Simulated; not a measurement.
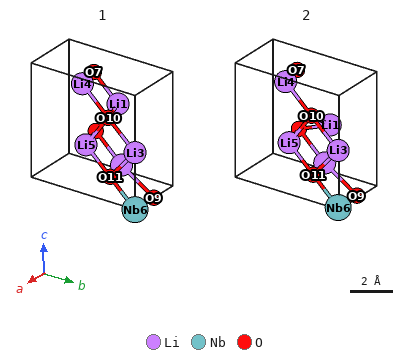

Two geometries of crystalline Li₅NbO₅ (set up in P1), drawn at one scale. One is the start of a relaxation, the other its converged end. The picture is a ball-and-stick view of the cell of the calculation, reduced to other axes, seen slightly off an axis. Lengths and directions refer to the drawn axes.

Theory: DFT PBEsol, scalar-relativistic, plane waves, PAW. (plane-wave cutoff 420 eV; k-point mesh 6 × 6 × 4; occupations gaussian; smearing width 0.05 eV; no spin polarisation; cell and atoms relaxed; force threshold 0.01 eV/Å; at most 80 steps)

> Which of the two is the end point?

Structure 1 is the relaxed one. The energy falls by 164 meV per atom in 8 accepted moves (9 points after the start). The largest force component goes from 1.7 to 0.0015 eV/Å. The pressure goes from 0.27 to 0.01 GPa. At 1 point the geometry stayed and the basis and grid were re-selected for the new cell (energy shift of less than 0.05 meV per atom at most each time). The atom that moves furthest is a Li atom (1.09 Å along [−1 −1 1]). Largest moves by element: Li 1.09 Å, O 0.11 Å, Nb 0.11 Å. The lattice vectors keep their values. Near-neighbour distances that change, for instance: Li–O 3.096 → 1.926 Å, Li–Li 2.249 → 3.189 Å, Li–Li 2.129 → 3.066 Å, Li–O 2.473 → 2.063 Å. New near contacts form, among them: Li–O (3.10 → 1.93 Å). Among the angles between lasting bonds that change: Li–O–Li 64.8° → 99.7°, Li–O–Li 115.8° → 80.8°, Li–O–Li 113.8° → 80.3°. The space group (tolerance 0.01 Å) goes from P1 (No. 1) to C2/m (No. 12).

Timing: the PBEsol cell relaxation behind this (11 atoms in its input) took 82 s (wall time) on 2 threads of Intel Xeon 6975P-C (Granite Rapids), with a peak memory of 0.61 GiB. Command: `dft run input.yaml --threads 2 --pin off --max-ram 5120MiB --backend cpu --events-out ev --progress --plain --runs-dir out`. The host was shared, so the time is rough. The program was a development build.
